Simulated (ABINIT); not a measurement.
# Geometry relaxation of Br (part 3 of 3)

Br (I4/mmm, 1 atom in the cell); Kohn-Sham DFT of a periodic cell, PBEsol, PseudoDojo NC SR PBEsol v0.4.1 standard, no spin polarisation (ABINIT 10.8.3); cutoff 625.86 eV, 10×10×10 k-mesh, fermi-dirac of 0.05 eV. The structure derives from a Materials Project entry.

Geometry of the input (Å; fractional positions):
```
-1.4235  1.4235  3.5775
1.4235  -1.4235  3.5775
1.4235  1.4235  -3.5775
Br 0.0000  0.0000  0.0000
```

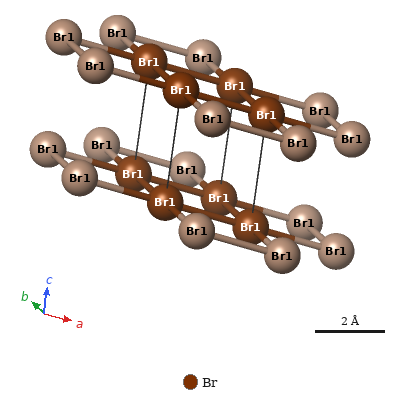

**Figure 1.** The geometry at step 4 of the log (ball-and-stick view of the reduced cell, seen slightly off an axis; neighbours outside the cell are drawn fainter; atoms are numbered from 1 in the order of the input).

Log, continued:
```
--- !ResultsGS
iteration_state: {dtset: 1, itime: 6, icycle: 1, }
comment   : Summary of ground state results
lattice_vectors:
- [ -2.6622371,   2.6622371,   6.8224951, ]
- [  2.6622371,  -2.6622371,   6.8224951, ]
- [  2.6622371,   2.6622371,  -6.8224951, ]
lattice_lengths: [   7.79240,    7.79240,    7.79240, ]
lattice_angles: [140.046, 140.046,  57.784, ] # degrees, (23, 13, 12)
lattice_volume:   1.9341791E+02
convergence: {deltae:  1.652E-13, res2:  1.944E-13, residm:  4.941E-06, diffor: null, }
etotal    :  -1.57105459E+01
entropy   :   0.00000000E+00
fermie    :   8.35237437E-02
cartesian_stress_tensor: # hartree/bohr^3
- [  3.70436691E-06,   0.00000000E+00,   0.00000000E+00, ]
- [  0.00000000E+00,   3.70436691E-06,   0.00000000E+00, ]
- [  0.00000000E+00,   0.00000000E+00,  -1.65213453E-06, ]
pressure_GPa:  -5.6455E-02
xred      :
- [  0.0000E+00,   0.0000E+00,   0.0000E+00, Br]
cartesian_forces: # hartree/bohr
- [ -0.00000000E+00,  -0.00000000E+00,  -0.00000000E+00, ]
force_length_stats: {min:   0.00000000E+00, max:   0.00000000E+00, mean:   0.00000000E+00, }
...

 Integrated electronic density in atomic spheres:
 ------------------------------------------------
 Atom  Sphere_radius  Integrated_density
    1        2.00000          4.09630419

---OUTPUT-----------------------------------------------------------------------

 Cartesian coordinates (xcart) [bohr]
  0.00000000000000E+00  0.00000000000000E+00  0.00000000000000E+00
 Reduced coordinates (xred)
  0.00000000000000E+00  0.00000000000000E+00  0.00000000000000E+00
 Cartesian forces (fcart) [Ha/bohr]; max,rms= 0.00000E+00 0.00000E+00 (free atoms)
 -0.00000000000000E+00 -0.00000000000000E+00 -0.00000000000000E+00
 Gradient of E wrt nuclear positions in reduced coordinates (gred)
 -0.00000000000000E+00 -0.00000000000000E+00 -0.00000000000000E+00
 Scale of Primitive Cell (acell) [bohr]
  7.79239704096541E+00  7.79239704096541E+00  7.79239704096541E+00
 Real space primitive translations (rprimd) [bohr]
 -2.66223711699103E+00  2.66223711699103E+00  6.82249505019073E+00
  2.66223711699103E+00 -2.66223711699103E+00  6.82249505019074E+00
  2.66223711699103E+00  2.66223711699103E+00 -6.82249505019074E+00
 Unitary Cell Volume (ucvol) [Bohr^3]=  1.93417911159520E+02
 Angles (23,13,12)= [degrees]
  1.40045687029566E+02  1.40045687029566E+02  5.77839359545140E+01
 Lengths [Bohr]
  7.79239704096541E+00  7.79239704096541E+00  7.79239704096541E+00
 Stress tensor in cartesian coordinates (strten) [Ha/bohr^3]
  3.70436690511067E-06  0.00000000000000E+00  0.00000000000000E+00
  0.00000000000000E+00  3.70436690511284E-06  0.00000000000000E+00
  0.00000000000000E+00  0.00000000000000E+00 -1.65213452993536E-06
 Total energy (etotal) [Ha]= -1.57105458601502E+01

 Difference of energy with previous step (new-old):
           Absolute (Ha)=-2.02780E-06
           Relative     =-1.29073E-07

--- Iteration: ( 7/50) Internal Cycle: (1/1)
--------------------------------------------------------------------------------

---SELF-CONSISTENT-FIELD CONVERGENCE--------------------------------------------

--- !BeginCycle
iteration_state: {dtset: 1, itime: 7, icycle: 1, }
solver: {iscf: 7, nstep: 80, nline: 4, wfoptalg: 0, }
tolerances: {tolvrs: 1.00E-12, }
...

     iter   Etot(hartree)      deltaE(h)  residm     vres2
 ETOT  1  -15.710542658041    -1.571E+01 3.369E-05 5.212E-02
 ETOT  2  -15.710546977721    -4.320E-06 2.216E-05 1.509E-03
 ETOT  3  -15.710547033335    -5.561E-08 2.516E-05 7.697E-05
 ETOT  4  -15.710547036387    -3.052E-09 1.407E-05 2.011E-06
 ETOT  5  -15.710547036443    -5.577E-11 1.535E-05 2.522E-08
 ETOT  6  -15.710547036443    -6.057E-13 8.323E-06 3.995E-10
 ETOT  7  -15.710547036444    -2.913E-13 9.090E-06 2.872E-11
 ETOT  8  -15.710547036444     2.309E-14 4.848E-06 6.102E-13

 At SCF step    8       vres2   =  6.10E-13 < tolvrs=  1.00E-12 =>converged.

 Cartesian components of stress tensor (hartree/bohr^3)
  sigma(1 1)=  1.61926713E-06  sigma(3 2)=  0.00000000E+00
  sigma(2 2)=  1.61926713E-06  sigma(3 1)=  0.00000000E+00
  sigma(3 3)= -2.96669374E-07  sigma(2 1)=  0.00000000E+00

--- !ResultsGS
iteration_state: {dtset: 1, itime: 7, icycle: 1, }
comment   : Summary of ground state results
lattice_vectors:
- [ -2.6612891,   2.6612891,   6.8520604, ]
- [  2.6612891,  -2.6612891,   6.8520604, ]
- [  2.6612891,   2.6612891,  -6.8520604, ]
lattice_lengths: [   7.81765,    7.81765,    7.81765, ]
lattice_angles: [140.195, 140.195,  57.557, ] # degrees, (23, 13, 12)
lattice_volume:   1.9411777E+02
convergence: {deltae:  2.309E-14, res2:  6.102E-13, residm:  4.848E-06, diffor: null, }
etotal    :  -1.57105470E+01
entropy   :   0.00000000E+00
fermie    :   8.25505060E-02
cartesian_stress_tensor: # hartree/bohr^3
- [  1.61926713E-06,   0.00000000E+00,   0.00000000E+00, ]
- [  0.00000000E+00,   1.61926713E-06,   0.00000000E+00, ]
- [  0.00000000E+00,   0.00000000E+00,  -2.96669374E-07, ]
pressure_GPa:  -2.8851E-02
xred      :
- [  0.0000E+00,   0.0000E+00,   0.0000E+00, Br]
cartesian_forces: # hartree/bohr
- [ -0.00000000E+00,  -0.00000000E+00,  -0.00000000E+00, ]
force_length_stats: {min:   0.00000000E+00, max:   0.00000000E+00, mean:   0.00000000E+00, }
...

 Integrated electronic density in atomic spheres:
 ------------------------------------------------
 Atom  Sphere_radius  Integrated_density
    1        2.00000          4.08786210

---OUTPUT-----------------------------------------------------------------------

 Cartesian coordinates (xcart) [bohr]
  0.00000000000000E+00  0.00000000000000E+00  0.00000000000000E+00
 Reduced coordinates (xred)
  0.00000000000000E+00  0.00000000000000E+00  0.00000000000000E+00
 Cartesian forces (fcart) [Ha/bohr]; max,rms= 0.00000E+00 0.00000E+00 (free atoms)
 -0.00000000000000E+00 -0.00000000000000E+00 -0.00000000000000E+00
 Gradient of E wrt nuclear positions in reduced coordinates (gred)
 -0.00000000000000E+00 -0.00000000000000E+00 -0.00000000000000E+00
 Scale of Primitive Cell (acell) [bohr]
  7.81764993331636E+00  7.81764993331636E+00  7.81764993331636E+00
 Real space primitive translations (rprimd) [bohr]
 -2.66128910384236E+00  2.66128910384236E+00  6.85206035374917E+00
  2.66128910384236E+00 -2.66128910384236E+00  6.85206035374917E+00
  2.66128910384236E+00  2.66128910384236E+00 -6.85206035374917E+00
 Unitary Cell Volume (ucvol) [Bohr^3]=  1.94117765111441E+02
 Angles (23,13,12)= [degrees]
  1.40194996924272E+02  1.40194996924272E+02  5.75573430325129E+01
 Lengths [Bohr]
  7.81764993331636E+00  7.81764993331636E+00  7.81764993331636E+00
 Stress tensor in cartesian coordinates (strten) [Ha/bohr^3]
  1.61926712746426E-06  0.00000000000000E+00  0.00000000000000E+00
  0.00000000000000E+00  1.61926712746643E-06  0.00000000000000E+00
  0.00000000000000E+00  0.00000000000000E+00 -2.96669373574254E-07
 Total energy (etotal) [Ha]= -1.57105470364435E+01

 Difference of energy with previous step (new-old):
           Absolute (Ha)=-1.17629E-06
           Relative     =-7.48728E-08

--- Iteration: ( 8/50) Internal Cycle: (1/1)
--------------------------------------------------------------------------------

---SELF-CONSISTENT-FIELD CONVERGENCE--------------------------------------------

--- !BeginCycle
iteration_state: {dtset: 1, itime: 8, icycle: 1, }
solver: {iscf: 7, nstep: 80, nline: 4, wfoptalg: 0, }
tolerances: {tolvrs: 1.00E-12, }
...

     iter   Etot(hartree)      deltaE(h)  residm     vres2
 ETOT  1  -15.710546805706    -1.571E+01 5.196E-06 5.446E-03
 ETOT  2  -15.710547141268    -3.356E-07 3.045E-06 2.628E-04
 ETOT  3  -15.710547150774    -9.506E-09 3.608E-06 1.803E-05
 ETOT  4  -15.710547151273    -4.989E-10 1.684E-06 1.106E-06
 ETOT  5  -15.710547151301    -2.799E-11 1.874E-06 2.463E-08
 ETOT  6  -15.710547151301    -1.528E-13 8.824E-07 2.705E-10
 ETOT  7  -15.710547151301    -7.283E-14 9.713E-07 3.049E-12
 ETOT  8  -15.710547151301     1.155E-13 4.611E-07 1.942E-14

 At SCF step    8       vres2   =  1.94E-14 < tolvrs=  1.00E-12 =>converged.

 Cartesian components of stress tensor (hartree/bohr^3)
  sigma(1 1)=  1.96422757E-07  sigma(3 2)=  0.00000000E+00
  sigma(2 2)=  1.96422757E-07  sigma(3 1)=  0.00000000E+00
  sigma(3 3)=  1.92895215E-08  sigma(2 1)=  0.00000000E+00

--- !ResultsGS
iteration_state: {dtset: 1, itime: 8, icycle: 1, }
comment   : Summary of ground state results
lattice_vectors:
- [ -2.6606342,   2.6606342,   6.8592238, ]
- [  2.6606342,  -2.6606342,   6.8592238, ]
- [  2.6606342,   2.6606342,  -6.8592238, ]
lattice_lengths: [   7.82348,    7.82348,    7.82348, ]
lattice_angles: [140.236, 140.236,  57.495, ] # degrees, (23, 13, 12)
lattice_volume:   1.9422507E+02
convergence: {deltae:  1.155E-13, res2:  1.942E-14, residm:  4.611E-07, diffor: null, }
etotal    :  -1.57105472E+01
entropy   :   0.00000000E+00
fermie    :   8.24735345E-02
cartesian_stress_tensor: # hartree/bohr^3
- [  1.96422757E-07,   0.00000000E+00,   0.00000000E+00, ]
- [  0.00000000E+00,   1.96422757E-07,   0.00000000E+00, ]
- [  0.00000000E+00,   0.00000000E+00,   1.92895215E-08, ]
pressure_GPa:  -4.0418E-03
xred      :
- [  0.0000E+00,   0.0000E+00,   0.0000E+00, Br]
cartesian_forces: # hartree/bohr
- [ -0.00000000E+00,  -0.00000000E+00,  -0.00000000E+00, ]
force_length_stats: {min:   0.00000000E+00, max:   0.00000000E+00, mean:   0.00000000E+00, }
...

 Integrated electronic density in atomic spheres:
 ------------------------------------------------
 Atom  Sphere_radius  Integrated_density
    1        2.00000          4.09116447

---OUTPUT-----------------------------------------------------------------------

 Cartesian coordinates (xcart) [bohr]
  0.00000000000000E+00  0.00000000000000E+00  0.00000000000000E+00
 Reduced coordinates (xred)
  0.00000000000000E+00  0.00000000000000E+00  0.00000000000000E+00
 Cartesian forces (fcart) [Ha/bohr]; max,rms= 0.00000E+00 0.00000E+00 (free atoms)
 -0.00000000000000E+00 -0.00000000000000E+00 -0.00000000000000E+00
 Gradient of E wrt nuclear positions in reduced coordinates (gred)
 -0.00000000000000E+00 -0.00000000000000E+00 -0.00000000000000E+00
 Scale of Primitive Cell (acell) [bohr]
  7.82348382378560E+00  7.82348382378560E+00  7.82348382378560E+00
 Real space primitive translations (rprimd) [bohr]
 -2.66063418018292E+00  2.66063418018292E+00  6.85922376508593E+00
  2.66063418018292E+00 -2.66063418018292E+00  6.85922376508593E+00
  2.66063418018292E+00  2.66063418018292E+00 -6.85922376508593E+00
 Unitary Cell Volume (ucvol) [Bohr^3]=  1.94225073378544E+02
 Angles (23,13,12)= [degrees]
  1.40236132930419E+02  1.40236132930419E+02  5.74949394482572E+01
 Lengths [Bohr]
  7.82348382378560E+00  7.82348382378560E+00  7.82348382378560E+00
 Stress tensor in cartesian coordinates (strten) [Ha/bohr^3]
  1.96422756694285E-07  0.00000000000000E+00  0.00000000000000E+00
  0.00000000000000E+00  1.96422756695586E-07  0.00000000000000E+00
  0.00000000000000E+00  0.00000000000000E+00  1.92895215187124E-08
 Total energy (etotal) [Ha]= -1.57105471513009E+01

 Difference of energy with previous step (new-old):
           Absolute (Ha)=-1.14857E-07
           Relative     =-7.31084E-09

 At Broyd/MD step   8, gradients are converged :
  max grad (force/stress) = 1.9642E-05 < tolmxf= 2.0000E-05 ha/bohr (free atoms)

================================================================================

 ----iterations are completed or convergence reached----

 Mean square residual over all n,k,spin=   65.982E-11; max=  46.114E-08
 reduced coordinates (array xred) for    1 atoms
       0.000000000000      0.000000000000      0.000000000000
 rms dE/dt=  0.0000E+00; max dE/dt=  0.0000E+00; dE/dt below (all hartree)
    1       0.000000000000      0.000000000000      0.000000000000

 cartesian coordinates (angstrom) at end:
    1      0.00000000000000     0.00000000000000     0.00000000000000

 cartesian forces (hartree/bohr) at end:
    1     -0.00000000000000    -0.00000000000000    -0.00000000000000
 frms,max,avg= 0.0000000E+00 0.0000000E+00   0.000E+00  0.000E+00  0.000E+00 h/b

 cartesian forces (eV/Angstrom) at end:
    1     -0.00000000000000    -0.00000000000000    -0.00000000000000
 frms,max,avg= 0.0000000E+00 0.0000000E+00   0.000E+00  0.000E+00  0.000E+00 e/A
 length scales=  7.823483823786  7.823483823786  7.823483823786 bohr
              =  4.140009346607  4.140009346607  4.140009346607 angstroms
 Fermi (or HOMO) energy (hartree) =   0.08247   Average Vxc (hartree)=  -0.33285
 Eigenvalues (hartree) for nkpt= 102  k points:
 kpt#   1, nband=  8, wtk=  0.00100, kpt=  0.0000  0.0000  0.0000 (reduced coord)
  -0.52517   -0.01216    0.11756    0.11756    0.26581    0.43878    0.45752    0.67391
      occupation numbers for kpt#   1
   2.00000    2.00000    0.00000    0.00000    0.00000    0.00000    0.00000    0.00000
 prteigrs : prtvol=0 or 1, do not print more k-points.

--- !EnergyTerms
iteration_state     : {dtset: 1, itime: 8, icycle: 1, }
comment             : Components of total free energy in Hartree
kinetic             :  4.33212655730191E+00
hartree             :  1.79942557661521E+00
xc                  : -5.10915884302604E+00
Ewald energy        : -1.17533994384761E+01
psp_core            :  3.94620975079645E-01
local_psp           : -7.60547552600292E+00
non_local_psp       :  2.23151675216848E+00
internal            : -1.57103439463399E+01
'-kT*entropy'       : -2.03204961037697E-04
total_energy        : -1.57105471513009E+01
total_energy_eV     : -4.27505766669745E+02
band_energy         : -1.05494828593535E+00
...

 Cartesian components of stress tensor (hartree/bohr^3)
  sigma(1 1)=  1.96422757E-07  sigma(3 2)=  0.00000000E+00
  sigma(2 2)=  1.96422757E-07  sigma(3 1)=  0.00000000E+00
  sigma(3 3)=  1.92895215E-08  sigma(2 1)=  0.00000000E+00

-Cartesian components of stress tensor (GPa)         [Pressure= -4.0418E-03 GPa]
- sigma(1 1)=  5.77895702E-03  sigma(3 2)=  0.00000000E+00
- sigma(2 2)=  5.77895702E-03  sigma(3 1)=  0.00000000E+00
- sigma(3 3)=  5.67517317E-04  sigma(2 1)=  0.00000000E+00

== END DATASET(S) ==============================================================
================================================================================

 -outvars: echo values of variables after computation  --------
            acell      7.8234838238E+00  7.8234838238E+00  7.8234838238E+00 Bohr
           etotal     -1.5710547151E+01
            fcart     -0.0000000000E+00 -0.0000000000E+00 -0.0000000000E+00
            rprim     -3.4008304230E-01  3.4008304230E-01  8.7674799611E-01
                       3.4008304230E-01 -3.4008304230E-01  8.7674799611E-01
                       3.4008304230E-01  3.4008304230E-01 -8.7674799611E-01
           strten      1.9642275669E-07  1.9642275670E-07  1.9289521519E-08
                       0.0000000000E+00  0.0000000000E+00  0.0000000000E+00
 Calculation completed.
```

Trajectory as extended XYZ (Å, eV, eV/Å), 8 frames, from step=0 to step=7:
```
1
Lattice="-1.4235 1.4235 3.5775 1.4235 -1.4235 3.5775 1.4235 1.4235 -3.5775" Properties=species:S:1:pos:R:3:forces:R:3 step=0 energy=-427.50202
Br    0.0000    0.0000    0.0000    0.0000   0.0000   0.0000
1
Lattice="-1.4209 1.4209 3.5780 1.4209 -1.4209 3.5780 1.4209 1.4209 -3.5780" Properties=species:S:1:pos:R:3:forces:R:3 step=1 energy=-427.50308
Br    0.0000    0.0000    0.0000    0.0000   0.0000   0.0000
1
Lattice="-1.4071 1.4071 3.5838 1.4071 -1.4071 3.5838 1.4071 1.4071 -3.5838" Properties=species:S:1:pos:R:3:forces:R:3 step=2 energy=-427.50562
Br    0.0000    0.0000    0.0000    0.0000   0.0000   0.0000
1
Lattice="-1.4078 1.4078 3.5862 1.4078 -1.4078 3.5862 1.4078 1.4078 -3.5862" Properties=species:S:1:pos:R:3:forces:R:3 step=3 energy=-427.50565
Br    0.0000    0.0000    0.0000    0.0000   0.0000   0.0000
1
Lattice="-1.4084 1.4084 3.5925 1.4084 -1.4084 3.5925 1.4084 1.4084 -3.5925" Properties=species:S:1:pos:R:3:forces:R:3 step=4 energy=-427.50568
Br    0.0000    0.0000    0.0000    0.0000   0.0000   0.0000
1
Lattice="-1.4088 1.4088 3.6103 1.4088 -1.4088 3.6103 1.4088 1.4088 -3.6103" Properties=species:S:1:pos:R:3:forces:R:3 step=5 energy=-427.50573
Br    0.0000    0.0000    0.0000    0.0000   0.0000   0.0000
1
Lattice="-1.4083 1.4083 3.6260 1.4083 -1.4083 3.6260 1.4083 1.4083 -3.6260" Properties=species:S:1:pos:R:3:forces:R:3 step=6 energy=-427.50576
Br    0.0000    0.0000    0.0000    0.0000   0.0000   0.0000
1
Lattice="-1.4079 1.4079 3.6297 1.4079 -1.4079 3.6297 1.4079 1.4079 -3.6297" Properties=species:S:1:pos:R:3:forces:R:3 step=7 energy=-427.50577
Br    0.0000    0.0000    0.0000    0.0000   0.0000   0.0000
```

Cost: the PBEsol cell relaxation behind this took 4.3 min (wall time) on one thread of Arm Neoverse V2. Launch command: `abinit run.abi > log 2>&1`. The host was shared with other jobs.
